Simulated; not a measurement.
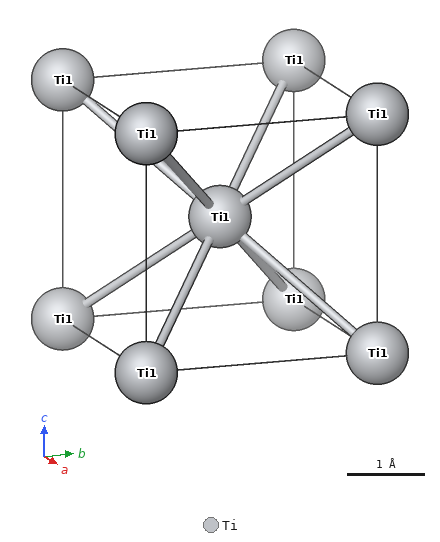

Figure 1. The structure as given in the input (ball-and-stick view of the cell 2 times as large as that of the calculation, set on its symmetry axes, seen slightly off an axis; atoms are numbered from 1 in the order of the input).

**Ti: one change and its effect**

System: Ti (Im-3m, 1 atom in the cell).
Method of run A: DFT PBEsol, scalar-relativistic, plane waves, PAW, no spin polarisation.

The structure derives from an entry of the Crystallography Open Database. Text and figures count atoms from 1; the logs count them from 0 in places.

Input file, run A:
```yaml
crystal:
  lattice:
    - [-1.6051160628, 1.6051160628, 1.6051160628]
    - [1.6051160628, -1.6051160628, 1.6051160628]
    - [1.6051160628, 1.6051160628, -1.6051160628]
  atoms:
    - { symbol: Ti, position: [0.0, 0.0, 0.0] }
basis:
  ecutwfc: 420
kpoints:
  mp_grid: { grid: [20, 20, 20] }
hamiltonian:
  xc: pbesol
scf:
  occupations: { method: fermi_dirac, width: 0.15 }
output:
  forces: true
  stress: true
  eigenvalues: true
relax:
  adjacent_minimum: "off"
  f_tol: 0.001
  max_steps: 60
  cell: { stress_tol: 0.01 }
```

Command:
```bash
dft run input.yaml --threads 1 --pin off --max-ram 4096MiB --backend cpu --events-out ev --progress --plain --runs-dir out
```

Hardware: 1 thread of Arm Neoverse V1, 24 GiB of memory available, shared host.

Output, shortened to warnings, some set-up lines, iterations and results (run A):
```
Basis set: ecut = 420 eV, 321 PW (Γ), exchange–correlation on 40×40×40 points (8 copies of the dense FFT grid, shifted against one another)
Symmetry: 48 space group operations
k-points: 256 of 8000
Initial density: superposition of atomic densities (neutral atoms: chi_scale 0, normalization atom), corrected by the library's trained network
[...]
SCF iter   1: F=—  HF=-2473.873769 eV  |F-HF|=—  |Δ(HF+E_count)|=         —  Δρ=4.98e-3  dr2=2.38e-3  ethr=1.77e-3  ⟨swp⟩=4.4  Hψ=13250  notcnv=0
SCF iter   2: F=—  HF=-2473.872841 eV  |F-HF|=—  |Δ(HF+E_count)|=   9.28e-4  Δρ=1.42e-3  dr2=2.78e-4  ethr=1.99e-5  ⟨swp⟩=2.2  Hψ=6213  notcnv=0
SCF iter   3: F=—  HF=-2473.872798 eV  |F-HF|=—  |Δ(HF+E_count)|=   4.31e-5  Δρ=7.78e-4  dr2=4.28e-5  ethr=2.32e-6  ⟨swp⟩=2.3  Hψ=3448  notcnv=0
SCF iter   4: F=—  HF=-2473.872802 eV  |F-HF|=—  |Δ(HF+E_count)|=   3.30e-6  Δρ=1.48e-4  dr2=1.58e-6  ethr=3.57e-7  ⟨swp⟩=1.0  Hψ=2560  notcnv=0
SCF iter   5: F=-2473.872802 eV  HF=-2473.872802 eV  |F-HF|=7.19e-10  |Δ(HF+E_count)|=   1.74e-7  Δρ=1.24e-5  dr2=1.05e-8  ethr=1.31e-8  ⟨swp⟩=1.0  Hψ=2560  notcnv=0
[... 17 lines ...]
SCF iter   3: F=—  HF=-2473.873210 eV  |F-HF|=—  |Δ(HF+E_count)|=  8.14e-11  Δρ=1.10e-6  dr2=4.86e-11  ethr=2.10e-12  ⟨swp⟩=2.1  Hψ=4157  notcnv=0
SCF iter   4: F=—  HF=-2473.873210 eV  |F-HF|=—  |Δ(HF+E_count)|=  5.91e-12  Δρ=1.56e-7  dr2=6.10e-13  ethr=4.05e-13 (applied; sched 1.00e-12)  ⟨swp⟩=1.9  Hψ=2923  notcnv=0
SCF iter   5: F=-2473.873210 eV  HF=-2473.873210 eV  |F-HF|=4.55e-13  |Δ(HF+E_count)|=  9.09e-13  Δρ=3.88e-8  dr2=2.69e-13  ethr=1.00e-12  ⟨swp⟩=4.0  Hψ=7515  notcnv=0
SCF 4 converged in 5 iterations: F = -2473.873210 eV  dr2 = 2.69e-13
relax step   4: F+E_penalty+E_count = -2473.87321017 eV  Δ(F+E_penalty+E_count) = -9.024e-6 eV  max|allowed force component| = 0.000e0 eV/Å  Δτ_max = 0.0000 Å  P = -0.005 GPa …
basis re-selected at this cell: Δ(F+E_penalty+E_count) = -9.024e-6 eV, ΔP = +0.000 GPa vs the last step (what re-selecting the basis moved, of the pressure what is left beyond the Pulay correction that the steps carried, after the strain that the cell walked since its last selection, with what the …
SCF converged after 5 iterations
Free energy (F): -2473.873210 eV
Harris-Foulkes:  -2473.873210 eV  (|F-HF|=4.55e-13)
Internal energy: -2473.713425 eV  (E = F + TS)
E sigma→0 (E₀):  -2473.793318 eV
Entropy (-TS):   -0.159785 eV (-159.785 meV/atom)
Fermi energy:    13.635076 eV
--- Per-component energies (eV) ---
  E_band       = -148.629127
  E_kinetic    = 273.475649
  E_local      = -791.730027  (includes V_loc(G=0)·N_el)
  E_nonlocal   = 9.819292
  E_hartree    = 326.300154
  E_xc         = -96.897384
  E_vxc        = -121.771898  (∫ρ·V_xc dr)
  E_paw        = -1022.808749  (= ΣΔE_a)
  E_vpaw       = -171.022596  (= ΣTr[D̂ρ^β])
  E_aug_tail   = 0.000125  (compensation charges beyond the density's cutoff)
  E_ewald      = -1172.011871
  E_core_change = 0.139384  (= ΣΔE_core)
  E_smearing   = -0.159785  (= −TS)
  E_closure    = -0.000000  (closes the sum)
  Σ components = -2473.873210   (vs F -2473.873210, Δ=0.00e0)
--- Forces (eV/Å), atoms counted from 1 ---
  atom   1  Ti    -0.00000000    -0.00000000    -0.00000000
  max |Σ_I F_I| component: 2.47e-32 eV/Å
--- Stress (GPa, compression-positive) ---
       -0.004828       0.000000       0.000000
        0.000000      -0.004828      -0.000000
        0.000000       0.000000      -0.004828
  P = ⅓ Tr σ = -0.0048 GPa (-0.048 kbar)
--- Relaxed structure (3 steps of the walk, 3 accepted, 1 SCFs on fresh bases) ---
  F+E_penalty+E_count = -2473.87321017 eV   max|allowed force component| = 0.000e0 eV/Å   (the final SCF, on the basis selected at the relaxed cell)
  cell:  # Å, volume = 16.6823 Å³
    - [-1.609652786436268, 1.609652786436268, 1.609652786436268]
    - [1.609652786436268, -1.609652786436268, 1.609652786436268]
    - [1.609652786436268, 1.609652786436268, -1.609652786436268]
  atoms:
    - { symbol: Ti, position: [0.0, 0.0, 0.0] }
```

For run B the input was changed thus:
```diff
-  occupations: { method: fermi_dirac, width: 0.15 }
+  occupations: { method: cold, width: 0.15 }
```

How does run B compare with run A?

The energy of run B (smearing taken to zero) is 1.0 meV per atom higher, which measures how much it depends on this numerical setting. The volume per atom goes from 16.68 to 16.52 Å³. The SCF takes 15 iterations over all geometry steps against 19.

Output, shortened to warnings, some set-up lines, iterations and results (run B):
```
Basis set: ecut = 420 eV, 321 PW (Γ), exchange–correlation on 40×40×40 points (8 copies of the dense FFT grid, shifted against one another)
Symmetry: 48 space group operations
k-points: 256 of 8000
Initial density: superposition of atomic densities (neutral atoms: chi_scale 0, normalization atom), corrected by the library's trained network
[...]
SCF iter   1: F=—  HF=-2473.793432 eV  |F-HF|=—  |Δ(HF+E_count)|=         —  Δρ=5.29e-3  dr2=2.70e-3  ethr=1.77e-3  ⟨swp⟩=4.4  Hψ=13250  notcnv=0
SCF iter   2: F=—  HF=-2473.792381 eV  |F-HF|=—  |Δ(HF+E_count)|=   1.05e-3  S|Δr|=    0.00e0  Δρ=1.49e-3  dr2=3.10e-4  ethr=2.25e-5  ⟨swp⟩=2.2  Hψ=6174  notcnv=0
SCF iter   3: F=—  HF=-2473.792328 eV  |F-HF|=—  |Δ(HF+E_count)|=   5.28e-5  S|Δr|=    0.00e0  Δρ=8.10e-4  dr2=4.46e-5  ethr=2.59e-6  ⟨swp⟩=2.2  Hψ=3358  notcnv=0  defer=2
SCF iter   4: F=—  HF=-2473.792332 eV  |F-HF|=—  |Δ(HF+E_count)|=   3.43e-6  S|Δr|=    0.00e0  Δρ=1.38e-4  dr2=1.34e-6  ethr=3.72e-7  ⟨swp⟩=1.0  Hψ=2541  notcnv=0  defer=2
SCF iter   5: F=-2473.792332 eV  HF=-2473.792332 eV  |F-HF|=3.85e-10  |Δ(HF+E_count)|=   1.47e-7  S|Δr|=    0.00e0  Δρ=9.84e-6  dr2=6.19e-9  ethr=8.33e-10  ⟨swp⟩=2.8  Hψ=8182 …
[... 13 lines ...]
SCF iter   3: F=—  HF=-2473.792342 eV  |F-HF|=—  |Δ(HF+E_count)|=  8.41e-11  S|Δr|=    0.00e0  Δρ=8.14e-7  dr2=3.87e-11  ethr=3.97e-12  ⟨swp⟩=2.3  Hψ=3617  notcnv=0
SCF iter   4: F=—  HF=-2473.792342 eV  |F-HF|=—  |Δ(HF+E_count)|=  2.50e-11  S|Δr|=    0.00e0  Δρ=1.50e-7  dr2=1.23e-12  ethr=3.22e-13 (applied; sched 1.00e-12)  ⟨swp⟩=2.8  …
SCF iter   5: F=-2473.792342 eV  HF=-2473.792342 eV  |F-HF|=4.55e-13  |Δ(HF+E_count)|=  1.82e-12  S|Δr|=    0.00e0  Δρ=1.67e-8  dr2=2.59e-14  ethr=1.00e-12  ⟨swp⟩=3.8  …
SCF 4 converged in 5 iterations: F = -2473.792342 eV  dr2 = 2.59e-14
relax step   4: F+E_penalty+E_count = -2473.79234181 eV  Δ(F+E_penalty+E_count) = +1.221e-6 eV  max|allowed force component| = 0.000e0 eV/Å  Δτ_max = 0.0000 Å  P = -0.001 GPa …
basis re-selected at this cell: Δ(F+E_penalty+E_count) = +1.221e-6 eV, ΔP = -0.000 GPa vs the last step (what re-selecting the basis moved, of the pressure what is left beyond the Pulay correction that the steps carried, after the strain that the cell walked since its last selection, with what the …
SCF converged after 5 iterations
Stability not checked: this state was not tested for a lower state beside it, because cold or Methfessel-Paxton smearing, or corrected tetrahedra, fill the levels in a way that the test cannot read (fill_not_monotonic; see scf.lower_state_search)
Free energy (F): -2473.792342 eV
Harris-Foulkes:  -2473.792342 eV  (|F-HF|=4.55e-13)
Internal energy: -2473.792399 eV  (E = F + TS)
E sigma→0 (E₀):  -2473.792361 eV
Entropy (-TS):   0.000057 eV (0.057 meV/atom)
Fermi energy:    13.787766 eV
--- Per-component energies (eV) ---
  E_band       = -146.724113
  E_kinetic    = 273.691301
  E_local      = -786.304341  (includes V_loc(G=0)·N_el)
  E_nonlocal   = 9.814537
  E_hartree    = 324.533015
  E_xc         = -96.993036
  E_vxc        = -121.900092  (∫ρ·V_xc dr)
  E_paw        = -1022.843103  (= ΣΔE_a)
  E_vpaw       = -171.091673  (= ΣTr[D̂ρ^β])
  E_aug_tail   = 0.000119  (compensation charges beyond the density's cutoff)
  E_ewald      = -1175.830275
  E_core_change = 0.139384  (= ΣΔE_core)
  E_smearing   = 0.000057  (= −TS)
  E_closure    = 0.000000  (closes the sum)
  Σ components = -2473.792342   (vs F -2473.792342, Δ=0.00e0)
--- Forces (eV/Å), atoms counted from 1 ---
  atom   1  Ti    -0.00000000     0.00000000     0.00000000
  max |Σ_I F_I| component: 6.98e-32 eV/Å
--- Stress (GPa, compression-positive) ---
       -0.000708       0.000000       0.000000
        0.000000      -0.000708       0.000000
        0.000000       0.000000      -0.000708
  P = ⅓ Tr σ = -0.0007 GPa (-0.007 kbar)
--- Relaxed structure (3 steps of the walk, 3 accepted, 1 SCFs on fresh bases) ---
  F+E_penalty+E_count = -2473.79234181 eV   max|allowed force component| = 0.000e0 eV/Å   (the final SCF, on the basis selected at the relaxed cell)
  cell:  # Å, volume = 16.5203 Å³
    - [-1.6044255818616548, 1.6044255818616548, 1.6044255818616548]
    - [1.6044255818616548, -1.6044255818616548, 1.6044255818616548]
    - [1.6044255818616548, 1.6044255818616548, -1.6044255818616548]
  atoms:
[...]
```

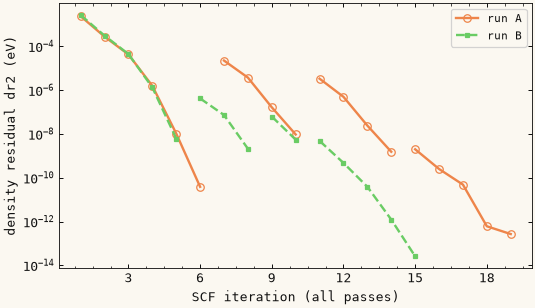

Figure 2. Convergence of the two runs: density residual dr2 against the SCF iteration. A break in a curve parts two SCF passes. Run A takes 19 iterations in all, and run B takes 15.

The two runs side by side:

```tsv
quantity	run A	run B
outcome	converged	converged
free energy per atom (eV)	−2473.8732	−2473.7923
energy per atom, smearing taken to zero (eV)	−2473.7933	−2473.7924
gap on the mesh (eV)	0.00	0.00
pressure (GPa)	0.00	0.00
volume per atom (Å³)	16.68	16.52
largest force (eV/Å)	0.000	0.000
SCF iterations	19	15
irreducible k-points	256	256
wall time (shared host)	12 s	11 s
```

For both runs: Results are sensitive to the k-point mesh.
